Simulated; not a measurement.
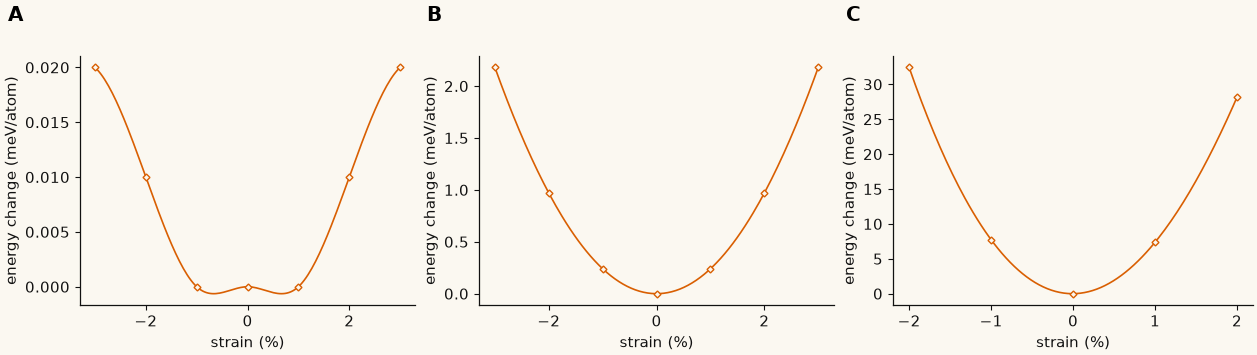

Each panel shows the energy change against strain for one of these solids: Br, Immm (No. 71), 39.5 Å³/atom, strain kind shear ca; HfPd₂, I4/mmm (No. 139), 17.2 Å³/atom, strain kind isotropic; Sc, Fm-3m (No. 225), 24.6 Å³/atom, strain kind shear ca.

Computed with an electronic-structure code: energy, stress and cell of a relaxed crystal along a series of strains, atoms and what the cell freedom names relaxed within the symmetry; stress is positive in compression; plane waves with PAW datasets, Γ-centred k mesh; energies extrapolated to zero smearing. Level: PBE, no spin polarisation.

Which panel belongs to which solid?

Answer. A is Br (energy change from 0.00 meV/atom to 0.02 meV/atom); B is Sc (energy change from 0.00 meV/atom to 2.18 meV/atom); C is HfPd₂ (energy change from 0.00 meV/atom to 32.43 meV/atom).

For Br, limits of the calculation: given cell holds a small stress on this mesh; weakly bound, no dispersion correction.

Wall time of the runs: PBE single point (15 runs, 2 to 6 atoms), 5.5 to 19 s each; PBE relaxation (4 runs, 6 atoms), 73 s to 2.1 min each. They ran on one thread (processor not recorded). The times give a sense of scale, and aren't a controlled comparison. The program was a development build.
